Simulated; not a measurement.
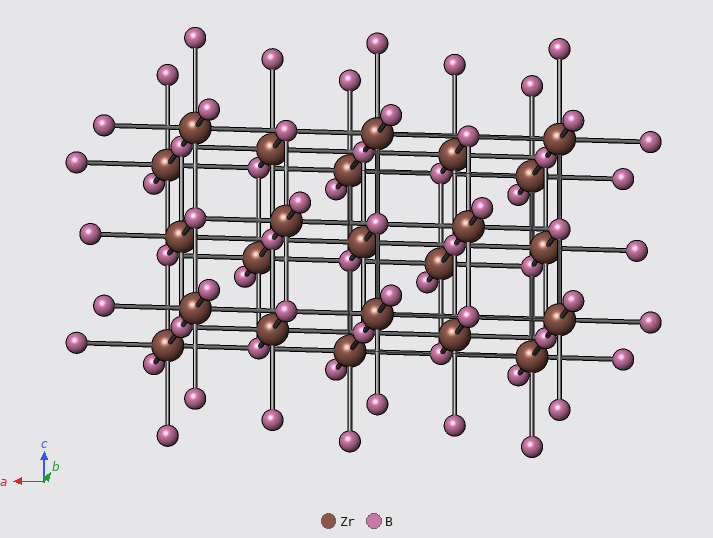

The figure gives a ball-and-stick picture of the atoms, viewed from a general direction. The conventional unit cell (solid box) is repeated to 2×1×1 cells. Some atoms of the next cells are drawn as well.

Lattice: a = 4.91 Å, b = 4.91 Å, c = 4.91 Å, α = 90.00°, β = 90.00°, γ = 90.00°.

The composition is ZrB.

Q: Give the crystal system and centring.

A: Face-centred cubic.

Q: Identify the space group.

A: Fm-3m (No. 225), with Zr on 4a and B on 4b.

Q: What are the neighbours of Zr?

A: Six B in an octahedral arrangement at about 2.5 Å. Some metal-metal contacts may not be counted.

Q: Give the coordination environment of B.

A: Six Zr in an octahedral arrangement at about 2.5 Å.

Q: What is the topology of the bonding, in broad terms?

A: The bonds build a three-dimensional framework.

Starting structure: a structure based on an entry of the Crystallography Open Database. The geometry was optimised with the program, DFT r2SCAN, scalar-relativistic, plane waves, PAW.

Time and hardware: a run of the r2SCAN cell relaxation behind this (2 atoms in its input) took 21 s (wall time) on 2 threads of Intel Xeon Platinum 8259CL (Skylake/Cascade Lake), with a peak memory of 0.52 GiB. The host was shared, and the program was a development build.
